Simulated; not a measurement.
System: rocksalt LiF, space group Fm-3m, 2 atoms in the primitive cell; cubic a = 4.028 Å. The share of short-range exact exchange is varied in a hybrid of HSE form (ω = 0.2 Å⁻¹). Level of theory: built-in PAW, no spin polarisation, no spin-orbit coupling, 6×6×6 k mesh, 420 eV cutoff, Fermi-Dirac smearing of 0.05 eV.

At 20 % the lowest conduction levels at the points plotted lie 10.95 eV (Γ) and 12.68 eV (L) above the valence top at Γ.

How does each level move from 5 % to 30 %?

Γ rises by 2.35 eV and L rises by 2.38 eV. Straight lines have slopes of +0.94 at Γ and +0.95 at L (eV for each 10 % of exact exchange). The lowest is the one at Γ, over the whole range, so among these points the gap stays direct.

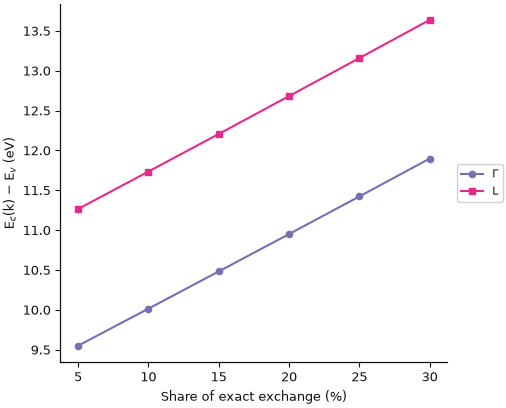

Lowest conduction level at each named k point, counted from the valence-band top at Γ.

| exact exchange | Γ (eV) | L (eV) |
| --- | --- | --- |
| 5 % | 9.55 | 11.27 |
| 10 % | 10.02 | 11.73 |
| 15 % | 10.48 | 12.21 |
| 20 % | 10.95 | 12.68 |
| 25 % | 11.42 | 13.16 |
| 30 % | 11.90 | 13.64 |

The k mesh is coarse, so the values aren't converged, least of all with exact exchange. The PAW data sets were made with another functional.

Time and hardware: 6 timed runs behind this (inputs of 2 atoms) needed 8.9 to 9.9 s of wall time each (median 9.4 s), on 2 threads of AMD EPYC 7571. Launch command: `dft run input.yaml --threads 2 --pin off --max-ram 5632MiB --backend cpu --events-out ev --progress --plain --runs-dir out`. The hosts were shared with other jobs. The program was a development build.
